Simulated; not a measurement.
```cif
data_structure
_symmetry_space_group_name_H-M 'P 1'
_symmetry_Int_Tables_number 1
_cell_length_a 7.5682
_cell_length_b 7.5682
_cell_length_c 7.5682
_cell_angle_alpha 78.222
_cell_angle_beta 78.222
_cell_angle_gamma 78.222
_cell_volume 409.41
loop_
_atom_site_label
_atom_site_type_symbol
_atom_site_fract_x
_atom_site_fract_y
_atom_site_fract_z
_atom_site_occupancy
Ga1 Ga 0.05583 0.38916 0.05583 1
Ga2 Ga 0.05583 0.05583 0.38916 1
Ga3 Ga 0.38916 0.38916 0.72250 1
Ga4 Ga 0.72250 0.38916 0.38916 1
Ga5 Ga 0.38916 0.05583 0.05583 1
Ga6 Ga 0.05583 0.72250 0.72250 1
Ga7 Ga 0.38916 0.72250 0.38916 1
Ga8 Ga 0.72250 0.05583 0.72250 1
Ga9 Ga 0.72250 0.72250 0.05583 1
Ga10 Ga 0.77805 0.11139 0.11139 1
Ga11 Ga 0.77805 0.77805 0.44472 1
Ga12 Ga 0.11139 0.11139 0.77805 1
Ga13 Ga 0.44472 0.11139 0.44472 1
Ga14 Ga 0.11139 0.77805 0.11139 1
Ga15 Ga 0.77805 0.44472 0.77805 1
Ga16 Ga 0.11139 0.44472 0.44472 1
Ga17 Ga 0.44472 0.77805 0.77805 1
Ga18 Ga 0.44472 0.44472 0.11139 1
N1 N 0.93028 0.26361 0.93028 1
N2 N 0.93028 0.93028 0.26361 1
N3 N 0.26361 0.26361 0.59695 1
N4 N 0.59695 0.26361 0.26361 1
N5 N 0.26361 0.93028 0.93028 1
N6 N 0.93028 0.59695 0.59695 1
N7 N 0.26361 0.59695 0.26361 1
N8 N 0.59695 0.93028 0.59695 1
N9 N 0.59695 0.59695 0.93028 1
N10 N 0.98584 0.31917 0.31917 1
N11 N 0.98584 0.98584 0.65250 1
N12 N 0.31917 0.31917 0.98584 1
N13 N 0.65250 0.31917 0.65250 1
N14 N 0.31917 0.98584 0.31917 1
N15 N 0.98584 0.65250 0.98584 1
N16 N 0.31917 0.65250 0.65250 1
N17 N 0.65250 0.98584 0.98584 1
N18 N 0.65250 0.65250 0.31917 1
```

Space group P6₃mc; a cell that goes back to a database of computed crystals (as listed there, or changed since), not necessarily the ambient phase.

The calculation used an electronic-structure code, DFT PBEsol, scalar-relativistic, plane waves, PAW.

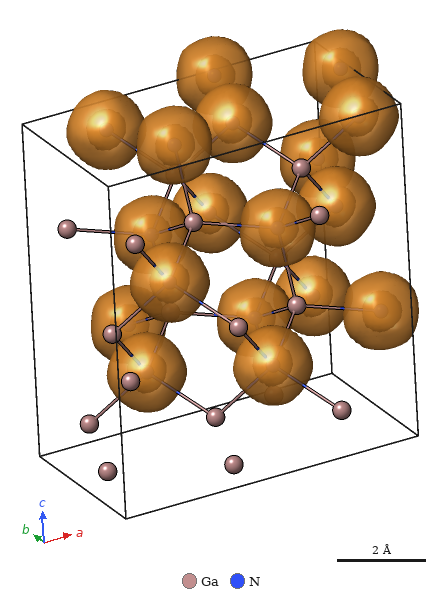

GaN. Isosurface of the ELF at 0.7 (orange), seen slightly off an axis. Only the valence region is drawn (cores and ρ < 0.01 e/Å³ removed). Sticks mark near contacts.

In a PAW calculation such maps are meaningful between the atoms, not at the nuclei.

**Where are the electrons localised?**

The ELF exceeds this value in 18 regions wrapped around N (the valence shell of each), counted in one cell of 36 atoms. Regions shared between cells count once. Along the contacts the grid gives the following. Ga–N (1.95 Å): the ELF peaks at about 0.85 in the valence shell of N, 0.7 Å from its nucleus, and is about 0.45 at the midpoint.

The PBEsol single point behind this (36 atoms in its input) took 5.3 s on 8 threads of Arm Neoverse V1, with a peak memory of 1.1 GiB. Command: `dft run input.yaml --threads 8 --pin off --max-ram 16384MiB --backend cpu --events-out ev --progress --plain --runs-dir out`. The host was shared, so the time is rough. The program was a development build.
